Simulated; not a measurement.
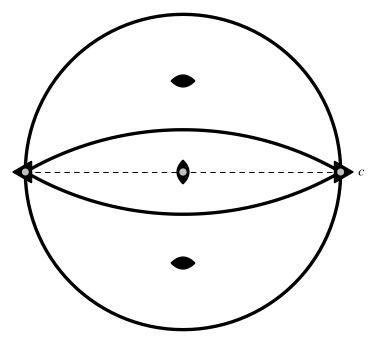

Stereographic projection: heavy lines are mirror planes (a heavy rim: a mirror in the plane of the page); lens, triangle, square and hexagon are 2-, 3-, 4- and 6-fold axes, a lens in an open square is −4, a triangle in an open hexagon −6; thin dashed diameters join the ends of axes that lie in the page; a small open circle marks inversion. The a axis points at the viewer. Computed from the symmetry operations of a computed or model structure of composition AgAsSe2.

Which point group is this?

Answer. -3m (D3d), order 12, trigonal system: one threefold axis, three twofold axes, three mirror planes, an inversion centre.

Can such a crystal be piezoelectric, pyroelectric or chiral?

Answer. It is centrosymmetric, so neither piezoelectric nor pyroelectric; it is not chiral.

Run time: a run of the PBE cell relaxation behind this (4 atoms in its input) took 95 s (wall time) on one thread of Intel Xeon 6975P-C (Granite Rapids). The host was shared with other jobs. The program was a development build.
